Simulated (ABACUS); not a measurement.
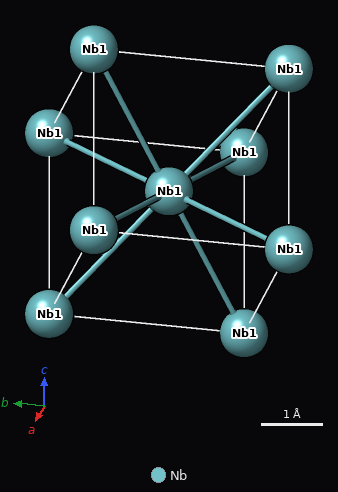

Fig. 1: The structure as given in the input (ball-and-stick view of the cell 2 times as large as that of the calculation, set on its symmetry axes, seen at an oblique angle; atoms are numbered from 1 in the order of the input).

Run report: Nb, geometry relaxation (part 1 of 2)

The run: geometry relaxation of Nb (Im-3m, 1 atom in the cell). Method and program: Kohn-Sham DFT of a periodic cell, revPBE, PseudoDojo NC SR 0.5 PBE standard, no spin polarisation (ABACUS 3.10.1).

The structure derives from an entry of the Crystallography Open Database.

### What the program printed
```
ABACUS v3.10.1

               Atomic-orbital Based Ab-initio Computation at UStc

 ------------------------------------------------------------------------------------

 READING GENERAL INFORMATION
                           global_out_dir = OUT.Nb/
                           global_in_card = INPUT
                               pseudo_dir = ./
                              orbital_dir =
                                    DSIZE = 4
                                    GSIZE = 1

 READING UNITCELL INFORMATION
                                    ntype = 1
                  lattice constant (Bohr) = 1.88973
              lattice constant (Angstrom) = 1

 READING ATOM TYPE 1
                               atom label = Nb
                      L=0, number of zeta = 1
                      L=1, number of zeta = 1
                      L=2, number of zeta = 1
             number of atom for this type = 1

                        TOTAL ATOM NUMBER = 1
DIRECT COORDINATES
    atom                   x                   y                   z     mag                  vx                  vy                  vz
taud_Nb1            0.0000000000        0.0000000000        0.0000000000  0.0000        0.0000000000        0.0000000000        0.0000000000

                          Volume (Bohr^3) = 124.359
                             Volume (A^3) = 18.4281

 Lattice vectors: (Cartesian coordinate: in unit of a_0)
             -1.66395            +1.66395            +1.66395
             +1.66395            -1.66395            +1.66395
             +1.66395            +1.66395            -1.66395
 Reciprocal vectors: (Cartesian coordinate: in unit of 2 pi/a_0)
                   +0            +0.30049            +0.30049
             +0.30049                  +0            +0.30049
             +0.30049            +0.30049                  +0
 The esolver type has been set to : ksdft_pw

                PAO radial cut off (Bohr) = 10

 Read in pseudopotential file is Nb.upf
                     pseudopotential type = NC
          exchange-correlation functional = PBE
                 nonlocal core correction = 1
                        valence electrons = 13
                                     lmax = 2
                           number of zeta = 4
                     number of projectors = 6
                           L of projector = 0
                           L of projector = 0
                           L of projector = 1
                           L of projector = 1
                           L of projector = 2
                           L of projector = 2
 XC functional updated to : revpbe
          exchange-correlation functional = REVPBE
     initial pseudo atomic orbital number = 10

 SETUP THE ELECTRONS NUMBER
            electron number of element Nb = 13
      total electron number of element Nb = 13
            AUTOSET number of electrons:  = 13
                           occupied bands = 7
                                   NBANDS = 11
                                   NLOCAL = 9

%%%%%%%%%%%%%%%%%%%%%%%%%%%%%%%%%%%%%%%%%%%%%%%%%%%%%%%%%%%%%%%%%%%%%%%%%%%%%%%%%%%%%%%%%%%%%%%%%%%%%%%%%%
 Warning: the number of valence electrons in pseudopotential > 5 for Nb: [Kr] 4d4 5s1
 Pseudopotentials with additional electrons can yield (more) accurate outcomes, but may be less efficient.
 If you're confident that your chosen pseudopotential is appropriate, you can safely ignore this warning.
%%%%%%%%%%%%%%%%%%%%%%%%%%%%%%%%%%%%%%%%%%%%%%%%%%%%%%%%%%%%%%%%%%%%%%%%%%%%%%%%%%%%%%%%%%%%%%%%%%%%%%%%%%

 SETUP THE PLANE WAVE BASIS
 energy cutoff for charge/potential (unit:Ry) = 328
            fft grid for charge/potential = [ 32, 32, 32 ]
                        fft grid division = [ 1, 1, 1 ]
        big fft grid for charge/potential = [ 32, 32, 32 ]
                                     nbxx = 32768
                                     nrxx = 32768

 SETUP PLANE WAVES FOR CHARGE/POTENTIAL
                    number of plane waves = 12527
                         number of sticks = 731

 PARALLEL PW FOR CHARGE/POTENTIAL
     PROC   COLUMNS(POT)             PW
        1            731          12527
 --------------- sum -------------------
        1            731          12527
                            number of |g| = 153
                                  max |g| = 29.6165
                                  min |g| = 0

----------- Double Check Mixing Parameters Begin ------------
mixing_type: broyden
mixing_beta: 0.7
mixing_gg0: 1
mixing_gg0_min: 0.1
mixing_ndim: 8
----------- Double Check Mixing Parameters End ------------

 LATTICE VECTORS: (CARTESIAN COORDINATE: IN UNIT OF A0)
             -1.66395            +1.66395            +1.66395
             +1.66395            -1.66395            +1.66395
             +1.66395            +1.66395            -1.66395
                       right hand lattice = 1
                                   NORM_A = 2.88205
                                   NORM_B = 2.88205
                                   NORM_C = 2.88205
                           ALPHA (DEGREE) = 109.471
                           BETA  (DEGREE) = 109.471
                           GAMMA (DEGREE) = 109.471

 The lattice vectors have been changed (STRU_SIMPLE.cif)

(for optimal symmetric configuration:)
                             BRAVAIS TYPE = 2
                     BRAVAIS LATTICE NAME = 02. Cubic I (body-centered)
                                    ibrav = 2
                                    IBRAV = 2
                                  BRAVAIS = BODY CENTERED CUBIC
                       LATTICE CONSTANT A = 3.3279
Original cell was already a primitive cell.
                        ROTATION MATRICES = 48
              PURE POINT GROUP OPERATIONS = 48
                   SPACE GROUP OPERATIONS = 48
                              POINT GROUP = O_h
               POINT GROUP IN SPACE GROUP = O_h

 SETUP K-POINTS
                                    nspin = 1
                   Input type of k points = Monkhorst-Pack(Gamma)
                                   nkstot = 729
                       right hand lattice = 1
(for reciprocal lattice: )
                             BRAVAIS TYPE = 3
                     BRAVAIS LATTICE NAME = 03. Cubic F (face-centered)
                                    ibrav = 3
                       right hand lattice = 1
(for k-lattice: )
                             BRAVAIS TYPE = 3
                     BRAVAIS LATTICE NAME = 03. Cubic F (face-centered)
                                    ibrav = 3
                       right hand lattice = 1
                        ROTATION MATRICES = 48
                               nkstot_ibz = 35
K-POINTS REDUCTION ACCORDING TO SYMMETRY
     IBZ    DIRECT_X    DIRECT_Y    DIRECT_Z  WEIGHT  ibz2bz
       1  0.00000000  0.00000000  0.00000000  0.0014       0
       2 -0.11111111  0.11111111  0.00000000  0.0165       1
       3 -0.22222222  0.22222222  0.00000000  0.0165       2
       4 -0.33333333  0.33333333  0.00000000  0.0165       3
       5 -0.44444444  0.44444444  0.00000000  0.0165       4
       6 -0.22222222  0.11111111  0.11111111  0.0329      10
       7 -0.11111111 -0.22222222  0.33333333  0.0658      11
       8 -0.44444444  0.33333333  0.11111111  0.0658      12
       9  0.44444444  0.44444444  0.11111111  0.0329      13
      10 -0.22222222 -0.22222222  0.44444444  0.0329      20
      11  0.44444444  0.33333333  0.22222222  0.0658      21
      12  0.33333333  0.33333333  0.33333333  0.0110      30
      13 -0.11111111 -0.11111111  0.33333333  0.0110      91
      14 -0.11111111 -0.22222222  0.44444444  0.0329      92
      15  0.44444444  0.33333333  0.11111111  0.0329      93
      16 -0.11111111  0.11111111  0.11111111  0.0082      98
      17  0.44444444  0.22222222  0.22222222  0.0329     101
      18  0.33333333  0.33333333  0.22222222  0.0329     102
      19 -0.22222222  0.22222222  0.11111111  0.0329     106
      20 -0.33333333  0.33333333  0.11111111  0.0329     114
      21 -0.33333333  0.22222222  0.22222222  0.0329     115
      22 -0.44444444  0.44444444  0.11111111  0.0329     122
      23 -0.44444444  0.33333333  0.22222222  0.0658     123
      24  0.44444444  0.44444444  0.22222222  0.0329     131
      25  0.44444444  0.33333333  0.33333333  0.0329     132
      26  0.22222222  0.22222222  0.33333333  0.0110     182
      27 -0.22222222  0.22222222  0.22222222  0.0082     187
      28 -0.33333333  0.33333333  0.22222222  0.0329     195
      29 -0.44444444  0.44444444  0.22222222  0.0329     203
      30 -0.44444444  0.33333333  0.33333333  0.0329     204
[... 5 further k points ...]

                               nkstot now = 35
[... K-POINTS DIRECT COORDINATES: 35 rows ...]

           k-point number in this process = 9
       minimum distributed K point number = 8
[... stars of the k points ...]

[... K-POINTS CARTESIAN COORDINATES: 9 rows ...]

[... K-POINTS DIRECT COORDINATES: 9 rows ...]

 SETUP PLANE WAVES FOR WAVE FUNCTIONS
     energy cutoff for wavefunc (unit:Ry) = 82
              fft grid for wave functions = [ 32, 32, 32 ]
                    number of plane waves = 2243
                         number of sticks = 229

 PARALLEL PW FOR WAVE FUNCTIONS
     PROC   COLUMNS(POT)             PW
        1            229           2243
 --------------- sum -------------------
        1            229           2243

 SETUP NONLOCAL PSEUDOPOTENTIALS IN PLANE WAVE BASIS
 Nb non-local projectors:
 projector 1 L=0
 projector 2 L=0
 projector 3 L=1
 projector 4 L=1
 projector 5 L=2
 projector 6 L=2
      TOTAL NUMBER OF NONLOCAL PROJECTORS = 18

 Init Non-Local PseudoPotential table :
 Init Non-Local-Pseudopotential done.

                                     npwx = 1573

 Make real space PAO into reciprocal space.
       max mesh points in Pseudopotential = 1001
     dq(describe PAO in reciprocal space) = 0.01
                                    max q = 1819

 number of pseudo atomic orbitals for Nb is 4
WARNING: norm of atomic wavefunction # 3 of atomic type Nb is 0.999884, renormalized
WARNING: norm of atomic wavefunction # 4 of atomic type Nb is 0.999302, renormalized

 -------------------------------------------
 STEP OF RELAXATION : 1
 -------------------------------------------
                                 init_chg = atomic

 PW ALGORITHM --------------- ION=   1  ELEC=   1--------------------------------
 Notice: Threshold on eigenvalues was too large.
 hsover_error=0.13 > DRHO=0.0834885
 Origin diag ethr = 0.01
 New diag ethr = 0.000642219

 Density error is 0.0857479798701
                          Error Threshold = 0.000642218919562
----------------------------------------------------------
     Energy           Rydberg                 eV
----------------------------------------------------------
 E_KohnSham     -124.5854952447      -1695.0726234801
 E_Harris       -126.3291093491      -1718.7957104131
 E_Fermi        1.3416823517         18.2545248887
----------------------------------------------------------

 PW ALGORITHM --------------- ION=   1  ELEC=   2--------------------------------

 Density error is 0.00197202457917
                          Error Threshold = 0.000659599845155
----------------------------------------------------------
     Energy           Rydberg                 eV
----------------------------------------------------------
 E_KohnSham     -124.6009580619      -1695.2830059008
 E_Harris       -124.5088798355      -1694.0302173599
 E_Fermi        1.2903505764         17.5561202573
----------------------------------------------------------

 PW ALGORITHM --------------- ION=   1  ELEC=   3--------------------------------

 Density error is 0.000222476449502
                          Error Threshold = 1.51694198398e-05
----------------------------------------------------------
     Energy           Rydberg                 eV
----------------------------------------------------------
 E_KohnSham     -124.6012188226      -1695.2865537325
 E_Harris       -124.6433393855      -1695.8596333913
 E_Fermi        1.2930530802         17.5928897072
----------------------------------------------------------

 PW ALGORITHM --------------- ION=   1  ELEC=   4--------------------------------

 Density error is 1.04523418097e-06
                          Error Threshold = 1.71135730386e-06
----------------------------------------------------------
     Energy           Rydberg                 eV
----------------------------------------------------------
 E_KohnSham     -124.6012325575      -1695.2867406056
 E_Harris       -124.5993022092      -1695.2604768692
 E_Fermi        1.2915777472         17.5728167718
----------------------------------------------------------

 PW ALGORITHM --------------- ION=   1  ELEC=   5--------------------------------

 Density error is 9.02513814016e-08
                          Error Threshold = 8.04026293055e-09
----------------------------------------------------------
     Energy           Rydberg                 eV
----------------------------------------------------------
 E_KohnSham     -124.6012331569      -1695.2867487610
 E_Harris       -124.6017695095      -1695.2940462122
 E_Fermi        1.2916892617         17.5743340042
----------------------------------------------------------

 PW ALGORITHM --------------- ION=   1  ELEC=   6--------------------------------

 Density error is 1.00508166863e-09
                          Error Threshold = 6.94241395397e-10
----------------------------------------------------------
     Energy           Rydberg                 eV
----------------------------------------------------------
 E_KohnSham     -124.6012331599      -1695.2867488012
 E_KS(sigma->0) -124.6007879175      -1695.2806909681
 E_Harris       -124.6012673877      -1695.2872144946
 E_band         -5.1850556620        -70.5463014502
 E_one_elec     -15.8605002860       -215.7931770207
 E_Hartree      15.2065323068        206.8954861932
 E_xc           -26.1489349514       -355.7745119698
 E_Ewald        -97.7974397446       -1330.6024303378
 E_entropy(-TS) -0.0008904847        -0.0121156662
 E_descf        0.0000000000         0.0000000000
 E_exx          0.0000000000         0.0000000000
 E_Fermi        1.2916706791         17.5740811756
----------------------------------------------------------

 charge density convergence is achieved
 final etot is -1695.2867488 eV
 EFERMI = 17.574081176 eV

 STATE ENERGY(eV) AND OCCUPATIONS    NSPIN == 1
[... levels at 9 further k points ...]

------------------------------------------------------------------------------------------
 TOTAL-FORCE (eV/Angstrom)
------------------------------------------------------------------------------------------
                       Nb1         0.0000000000         0.0000000000         0.0000000000
------------------------------------------------------------------------------------------

----------------------------------------------------------------
 TOTAL-STRESS (KBAR)
----------------------------------------------------------------
        -5.9393358916        -0.0000000000        -0.0000000000
        -0.0000000000        -5.9393358916         0.0000000000
         0.0000000000         0.0000000000        -5.9393358916
----------------------------------------------------------------
 TOTAL-PRESSURE: -5.939336 KBAR
```

Command: `OMP_NUM_THREADS=1 mpirun -np 4 abacus > log`.
